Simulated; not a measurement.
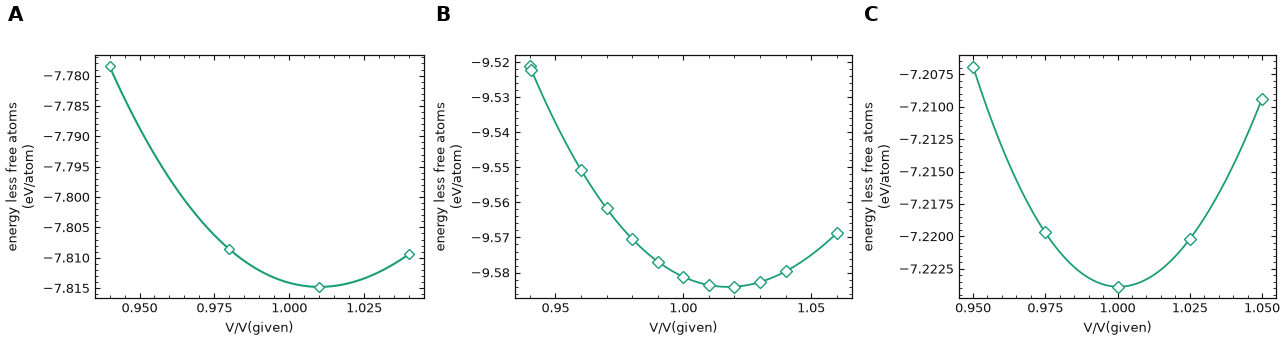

Each panel shows the energy less free atoms against V/V(given) for one of these solids: BaTiO₃, P4/mmm (No. 123), 12.9 Å³/atom; Zr, Im-3m (No. 229), 22.8 Å³/atom; ZrN, Fm-3m (No. 225), 11.9 Å³/atom.

Calculation: periodic Kohn-Sham DFT of a crystal at fixed atoms, scaled to the stated factor times the given cell; pressure positive in compression, energy less spherical unpolarised free atoms. Level: PBE.

Match the panels to the solids.

Answer. A is BaTiO₃ (energy less free atoms from −7.8148 eV/atom to −7.7785 eV/atom); B is ZrN (energy less free atoms from −9.5840 eV/atom to −9.5212 eV/atom, V0 12.13 Å³/atom, B0 249 GPa); C is Zr (energy less free atoms from −7.2239 eV/atom to −7.2069 eV/atom, V0 22.85 Å³/atom, B0 87.9 GPa).

For BaTiO₃, limits of the calculation: no spin-orbit coupling on heavy atoms; the atomic fractions, and in a volume scan the shape, are frozen while scaling, which makes layered, chain and framework solids too stiff.

Time and hardware: 20 timed runs behind this took 6.9 to 85 s of wall time each (median 10 s), on 1 to 2 threads of various AMD EPYC and Arm Neoverse processors. The hosts were shared with other jobs. The program was a development build.
